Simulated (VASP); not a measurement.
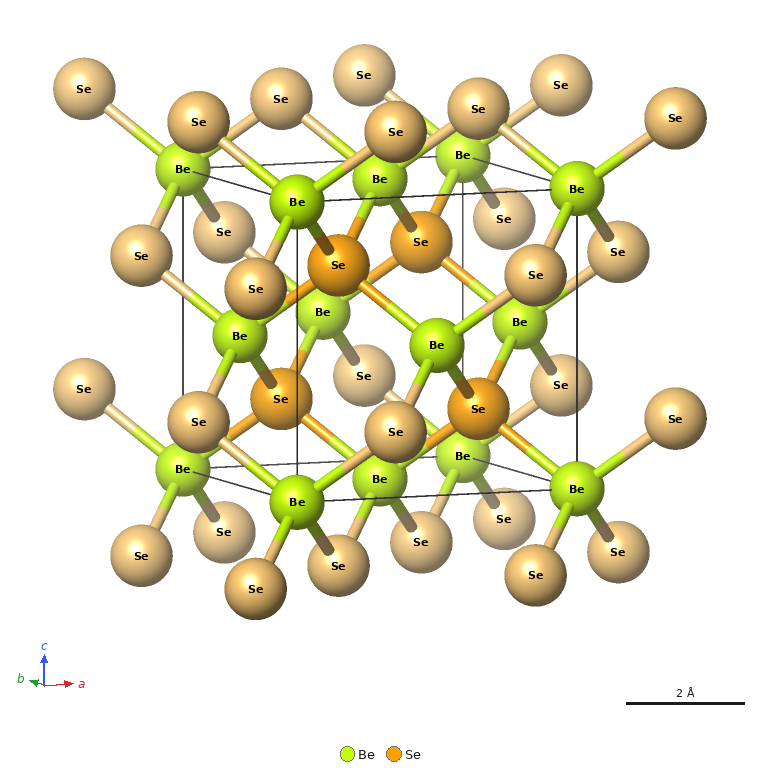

Fig. 1: The input geometry (ball-and-stick view of the cell 4 times as large as that of the calculation, set on its symmetry axes, seen slightly off an axis; neighbours outside the cell are drawn fainter).

# Geometry relaxation, with input and output: BeSe (charge −1) (part 1 of 3)

System: BeSe (2 atoms in the cell, total charge −1).
Method: Kohn-Sham DFT of a periodic cell, PBE, VASP PAW PBE potentials, recommended, spin-polarised (VASP 6.6.1).

The structure derives from an entry of the Crystallography Open Database.

### INCAR
```
PREC = Accurate
ENCUT = 600
EDIFF = 1E-6
ISMEAR = -1
SIGMA = 0.0241
LREAL = F
LASPH = T
NELM = 150
ALGO = Normal
ISIF = 3
LWAVE = F
LCHARG = F
ISPIN = 2
MAGMOM = 0 0
LORBIT = 11
GGA = PE
IBRION = 2
NSW = 60
EDIFFG = -0.01
NELECT = 9.0
```

### KPOINTS
```
regular mesh
0
Gamma
  6 6 6
```

### POSCAR
```
BeSe
1.0
    0.0000000000      2.5735910000      2.5735910000
    2.5735910000      0.0000000000      2.5735910000
    2.5735910000      2.5735910000      0.0000000000
Be Se
1 1
Direct
    0.0000000000      0.0000000000      0.0000000000
    0.2500000000      0.2500000000      0.2500000000
```

Machine: 1 thread of Intel Xeon (Sapphire Rapids), 64 GiB of memory available, shared host.

Run as:
```bash
cat potpaw_PBE.64/Be/POTCAR potpaw_PBE.64/Se/POTCAR > POTCAR
mpirun -np 1 vasp_std > vasp.out
```

### OSZICAR
```
N       E                     dE             d eps       ncg     rms          rms(c)
DAV:   1     0.367815247407E+02    0.36782E+02   -0.43442E+03   512   0.999E+02
DAV:   2    -0.982472406175E+00   -0.37764E+02   -0.37345E+02   736   0.142E+02
DAV:   3    -0.191601647705E+01   -0.93354E+00   -0.92639E+00   560   0.283E+01
DAV:   4    -0.192026914644E+01   -0.42527E-02   -0.42207E-02   864   0.209E+00
DAV:   5    -0.192027093866E+01   -0.17922E-05   -0.17928E-05   576   0.263E-02    0.708E+00
DAV:   6    -0.181172565896E+01    0.10855E+00   -0.63089E-01   608   0.466E+00    0.403E+00
DAV:   7    -0.175670470040E+01    0.55021E-01   -0.16045E-01   720   0.266E+00    0.736E-01
DAV:   8    -0.175603727740E+01    0.66742E-03   -0.33090E-03   576   0.481E-01    0.249E-01
DAV:   9    -0.175591584819E+01    0.12143E-03   -0.17807E-03   688   0.278E-01    0.406E-02
DAV:  10    -0.175590181628E+01    0.14032E-04   -0.58557E-05   608   0.581E-02    0.281E-02
DAV:  11    -0.175590226564E+01   -0.44937E-06   -0.77274E-05   592   0.505E-02    0.125E-02
DAV:  12    -0.175590089408E+01    0.13716E-05   -0.29434E-06   448   0.127E-02    0.590E-03
DAV:  13    -0.175590040652E+01    0.48755E-06   -0.27786E-06   384   0.974E-03
   1 F= -.17559004E+01 E0= -.17539952E+01  d E =-.175590E+01  mag=     0.0000
       N       E                     dE             d eps       ncg     rms          rms(c)
DAV:   1    -0.173734929674E+02   -0.15618E+02   -0.21978E+02   528   0.713E+01    0.140E+01
DAV:   2    -0.657660777595E+01    0.10797E+02   -0.30547E+01   512   0.321E+01    0.505E+00
DAV:   3    -0.527346025502E+01    0.13031E+01   -0.10244E+01   512   0.160E+01    0.520E+00
DAV:   4    -0.519784001878E+01    0.75620E-01   -0.21574E-01   544   0.307E+00    0.406E+00
DAV:   5    -0.511477404851E+01    0.83066E-01   -0.22595E-01   608   0.250E+00    0.673E-01
DAV:   6    -0.511270029272E+01    0.20738E-02   -0.27828E-02   592   0.832E-01    0.281E-01
DAV:   7    -0.511386404169E+01   -0.11637E-02   -0.39286E-03   656   0.377E-01    0.952E-02
DAV:   8    -0.511365149507E+01    0.21255E-03   -0.33908E-03   592   0.249E-01    0.685E-02
DAV:   9    -0.511367064467E+01   -0.19150E-04   -0.15761E-04   608   0.987E-02    0.462E-02
DAV:  10    -0.511366069606E+01    0.99486E-05   -0.12115E-04   688   0.483E-02    0.773E-03
DAV:  11    -0.511366063967E+01    0.56382E-07   -0.29285E-06   512   0.142E-02
   2 F= -.51136606E+01 E0= -.51114286E+01  d E =-.335776E+01  mag=    -0.0000
       N       E                     dE             d eps       ncg     rms          rms(c)
DAV:   1    -0.654281843384E+01   -0.14292E+01   -0.20421E+01   512   0.245E+01    0.448E+00
DAV:   2    -0.547224836092E+01    0.10706E+01   -0.47364E+00   544   0.996E+00    0.147E+00
DAV:   3    -0.542051117146E+01    0.51737E-01   -0.33965E-01   512   0.381E+00    0.802E-01
DAV:   4    -0.540662157102E+01    0.13890E-01   -0.57550E-02   640   0.118E+00    0.200E-01
DAV:   5    -0.540575091443E+01    0.87066E-03   -0.11081E-02   672   0.499E-01    0.126E-01
DAV:   6    -0.540595137378E+01   -0.20046E-03   -0.10778E-03   512   0.196E-01    0.155E-02
DAV:   7    -0.540597772939E+01   -0.26356E-04   -0.45219E-05   704   0.468E-02    0.134E-02
DAV:   8    -0.540598544559E+01   -0.77162E-05   -0.24674E-05   576   0.286E-02    0.403E-03
DAV:   9    -0.540598523623E+01    0.20937E-06   -0.19973E-06   608   0.758E-03
   3 F= -.54059852E+01 E0= -.54047634E+01  d E =-.365008E+01  mag=     0.0000
       N       E                     dE             d eps       ncg     rms          rms(c)
DAV:   1    -0.953921147350E+01   -0.41332E+01   -0.70396E+01   512   0.413E+01    0.820E+00
DAV:   2    -0.565290350802E+01    0.38863E+01   -0.18416E+01   576   0.181E+01    0.234E+00
DAV:   3    -0.549263326776E+01    0.16027E+00   -0.64527E-01   512   0.508E+00    0.124E+00
DAV:   4    -0.543771217314E+01    0.54921E-01   -0.27763E-01   592   0.236E+00    0.434E-01
DAV:   5    -0.543465110956E+01    0.30611E-02   -0.80367E-02   704   0.101E+00    0.257E-01
DAV:   6    -0.543478999388E+01   -0.13888E-03   -0.76225E-03   512   0.422E-01    0.110E-01
DAV:   7    -0.543549318119E+01   -0.70319E-03   -0.24606E-03   544   0.238E-01    0.509E-02
DAV:   8    -0.543550696202E+01   -0.13781E-04   -0.19430E-04   672   0.717E-02    0.205E-02
DAV:   9    -0.543554263774E+01   -0.35676E-04   -0.90735E-05   640   0.540E-02    0.419E-03
DAV:  10    -0.543554261929E+01    0.18457E-07   -0.30296E-06   720   0.811E-03
   4 F= -.54355426E+01 E0= -.54343265E+01  d E =-.367964E+01  mag=     0.0000
       N       E                     dE             d eps       ncg     rms          rms(c)
DAV:   1    -0.605687791281E+01   -0.62134E+00   -0.10460E+01   512   0.187E+01    0.360E+00
DAV:   2    -0.551488262000E+01    0.54200E+00   -0.33932E+00   608   0.697E+00    0.937E-01
DAV:   3    -0.549419641894E+01    0.20686E-01   -0.14769E-01   512   0.280E+00    0.519E-01
DAV:   4    -0.548253283835E+01    0.11664E-01   -0.31724E-02   624   0.894E-01    0.280E-01
DAV:   5    -0.548203781380E+01    0.49502E-03   -0.53526E-03   608   0.405E-01    0.155E-01
DAV:   6    -0.548211578655E+01   -0.77973E-04   -0.37210E-04   512   0.101E-01    0.256E-02
DAV:   7    -0.548213956806E+01   -0.23782E-04   -0.73506E-05   656   0.435E-02    0.667E-03
DAV:   8    -0.548214882508E+01   -0.92570E-05   -0.24221E-05   520   0.292E-02    0.608E-03
DAV:   9    -0.548214856787E+01    0.25721E-06   -0.30618E-07   656   0.489E-03
   5 F= -.54821486E+01 E0= -.54809777E+01  d E =-.372625E+01  mag=    -0.0000
       N       E                     dE             d eps       ncg     rms          rms(c)
DAV:   1    -0.555183583045E+01   -0.69687E-01   -0.12018E+00   512   0.621E+00    0.118E+00
DAV:   2    -0.548873487499E+01    0.63101E-01   -0.36847E-01   560   0.240E+00    0.323E-01
DAV:   3    -0.548653979921E+01    0.21951E-02   -0.17003E-02   512   0.949E-01    0.156E-01
DAV:   4    -0.548536969604E+01    0.11701E-02   -0.32581E-03   608   0.288E-01    0.781E-02
DAV:   5    -0.548532273757E+01    0.46958E-04   -0.53151E-04   624   0.129E-01    0.474E-02
DAV:   6    -0.548533463759E+01   -0.11900E-04   -0.42336E-05   512   0.353E-02    0.363E-03
DAV:   7    -0.548533598599E+01   -0.13484E-05   -0.40484E-06   728   0.112E-02    0.162E-03
DAV:   8    -0.548533714204E+01   -0.11561E-05   -0.26098E-06   536   0.989E-03    0.184E-03
DAV:   9    -0.548533703678E+01    0.10527E-06   -0.45676E-08   264   0.213E-03
   6 F= -.54853370E+01 E0= -.54841644E+01  d E =-.372944E+01  mag=     0.0000
```

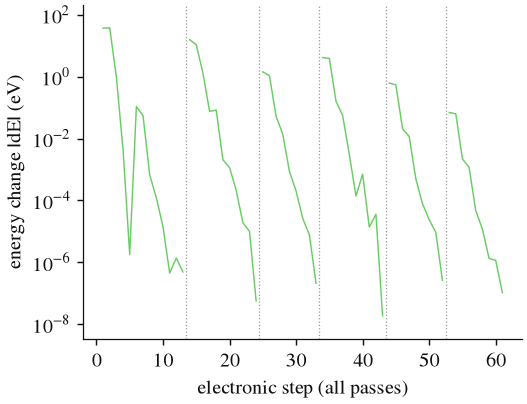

Fig. 2: Convergence of the self-consistent field: energy change |dE| against the electronic step. Each stretch between dotted lines is the SCF of one geometry step of a relaxation. The 6 ionic steps take 9 to 13 electronic steps each. The density is held fixed in the first few steps, and dE rises again when its update begins.

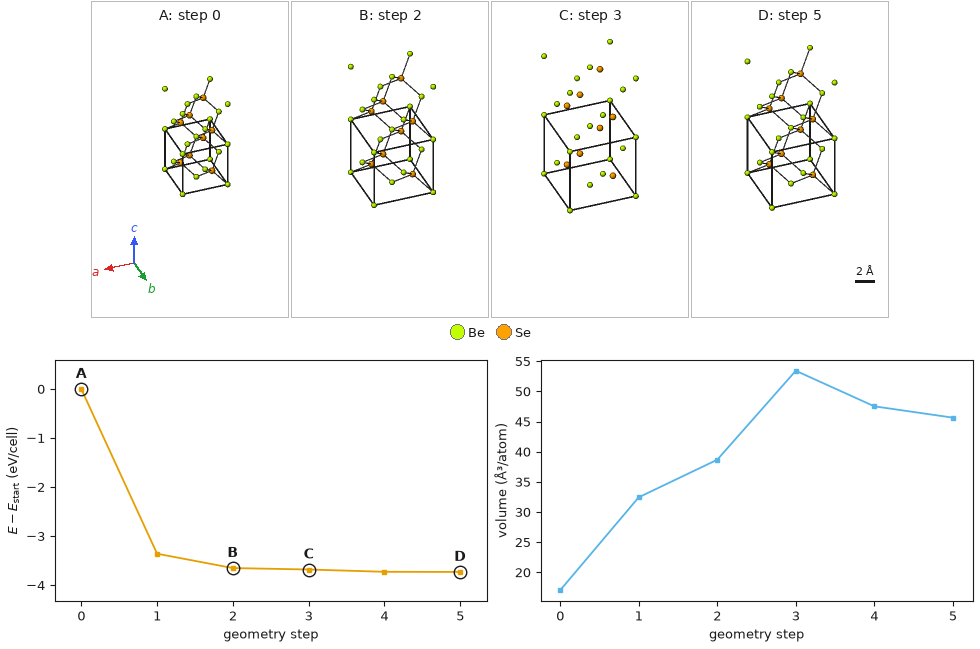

Fig. 3: Frames of the relaxation (ball-and-stick view of the cell 4 times as large as that of the calculation, set on its symmetry axes, repeated 1 × 1 × 2, seen at an oblique angle) above the curves, on which the letters mark them (steps are counted from 0).

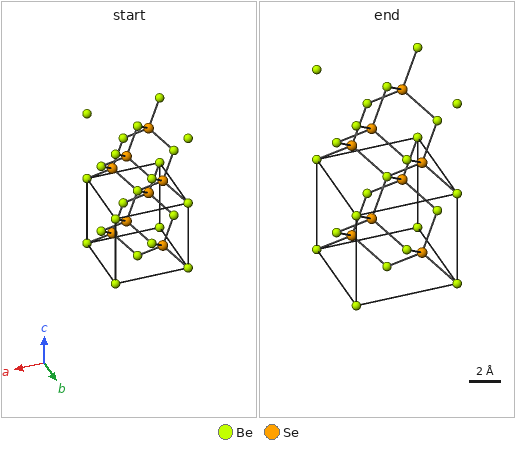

Fig. 4: Before (left) and after (right) the relaxation, at one scale (ball-and-stick view of the cell 4 times as large as that of the calculation, set on its symmetry axes, repeated 1 × 1 × 2, seen at an oblique angle). No atom moves by more than 0.005 Å relative to the cell. The drawn cell changes as follows: a = b = c 5.147 → 7.148 Å (+38.9 %); the volume changes by +167.9 %. Among the contacts that change: Be1–Se2 2.229 → 3.095 Å. Bonds break: Be1–Se2 (2.23 → 3.10 Å). The space group stays F-43m (No. 216). After 5 geometry steps the energy has fallen by 3.729 eV per cell of the calculation. All forces vanish by symmetry, so only the cell relaxes. (Atoms are counted from 1 in the order of the input.)

### Parts of OUTCAR
```
PREC = Accurate
   ENCUT = 600
   EDIFF = 1E-6
   ISMEAR = -1
   LREAL = F
   LASPH = T
   NELM = 150
   ISIF = 3
   ISPIN = 2
   LORBIT = 11
   GGA = PE
   IBRION = 2
   NSW = 60
   EDIFFG = -0.01
   NELECT = 9.0

 ion  position               nearest neighbor table
   1  0.000  0.000  0.000-   2 2.23   2 2.23   2 2.23   2 2.23
   2  0.250  0.250  0.250-   1 2.23   1 2.23   1 2.23   1 2.23

  LATTYP: Found a face centered cubic cell.
 ALAT       =     5.1471820000

  Lattice vectors:

 A1 = (   0.0000000000,   2.5735910000,   2.5735910000)
 A2 = (   2.5735910000,   0.0000000000,   2.5735910000)
 A3 = (   2.5735910000,   2.5735910000,   0.0000000000)

Analysis of symmetry for initial positions (statically):
=====================================================================
 Subroutine PRICEL returns:
 Original cell was already a primitive cell.

 Routine SETGRP: Setting up the symmetry group for a
 face centered cubic supercell.

 Subroutine GETGRP returns: Found 24 space group operations
 (whereof 24 operations were pure point group operations)
 out of a pool of 48 trial point group operations.

The static configuration has the point symmetry T_d .

Analysis of symmetry for dynamics (positions and initial velocities):
=====================================================================
 Subroutine PRICEL returns:
 Original cell was already a primitive cell.

 Routine SETGRP: Setting up the symmetry group for a
 face centered cubic supercell.

 Subroutine GETGRP returns: Found 24 space group operations
 (whereof 24 operations were pure point group operations)
 out of a pool of 48 trial point group operations.

The dynamic configuration has the point symmetry T_d .

Analysis of structural, dynamic, and magnetic symmetry:
=====================================================================
 Subroutine PRICEL returns:
 Original cell was already a primitive cell.

 Routine SETGRP: Setting up the symmetry group for a
 face centered cubic supercell.

 Subroutine GETGRP returns: Found 24 space group operations
 (whereof 24 operations were pure point group operations)
 out of a pool of 48 trial point group operations.

The overall configuration has the point symmetry T_d .

 Subroutine INISYM returns: Found 24 space group operations
 (whereof 24 operations are pure point group operations),
 and found     1 'primitive' translations

----------------------------------------------------------------------------------------

                                     Primitive cell

  volume of cell :      34.0917

  direct lattice vectors                    reciprocal lattice vectors
     0.000000000  2.573591000  2.573591000    -0.194281065  0.194281065  0.194281065
     2.573591000  0.000000000  2.573591000     0.194281065 -0.194281065  0.194281065
     2.573591000  2.573591000  0.000000000     0.194281065  0.194281065 -0.194281065

  length of vectors
     3.639607296  3.639607296  3.639607296     0.336504675  0.336504675  0.336504675

  position of ions in fractional coordinates (direct lattice)
     0.000000000  0.000000000  0.000000000
     0.250000000  0.250000000  0.250000000

  ion indices of the primitive-cell ions
   primitive index   ion index
                 1           1
                 2           2

----------------------------------------------------------------------------------------

 KPOINTS: regular mesh

Automatic generation of k-mesh.
 Grid dimensions read from file:
 generate k-points for:    6    6    6

 Generating k-lattice:

  Cartesian coordinates                     Fractional coordinates (reciprocal lattice)
    -0.032380177  0.032380177  0.032380177     0.166666667  0.000000000  0.000000000
     0.032380177 -0.032380177  0.032380177     0.000000000  0.166666667  0.000000000
     0.032380177  0.032380177 -0.032380177     0.000000000  0.000000000  0.166666667

  Length of vectors
     0.056084113  0.056084113  0.056084113

  Shift w.r.t. Gamma in fractional coordinates (k-lattice)
     0.000000000  0.000000000  0.000000000

 Subroutine IBZKPT returns following result:
 ===========================================

 Found     16 irreducible k-points:

 Following reciprocal coordinates:
            Coordinates               Weight
  0.000000  0.000000  0.000000      1.000000
  0.166667  0.000000  0.000000      8.000000
  0.333333  0.000000  0.000000      8.000000
  0.500000  0.000000  0.000000      4.000000
  0.166667  0.166667  0.000000      6.000000
  0.333333  0.166667  0.000000     24.000000
  0.500000  0.166667  0.000000     24.000000
 -0.333333  0.166667  0.000000     24.000000
 -0.166667  0.166667  0.000000     12.000000
  0.333333  0.333333  0.000000      6.000000
  0.500000  0.333333  0.000000     24.000000
 -0.333333  0.333333  0.000000     12.000000
  0.500000  0.500000  0.000000      3.000000
  0.500000  0.333333  0.166667     24.000000
 -0.333333  0.333333  0.166667     24.000000
 -0.333333  0.500000  0.166667     12.000000
```

Timing: the PBE cell relaxation behind this (2 atoms in its input) took 51 s of wall time on one MPI rank of Intel Xeon Platinum 8488C (Sapphire Rapids). The machine was shared with other jobs.
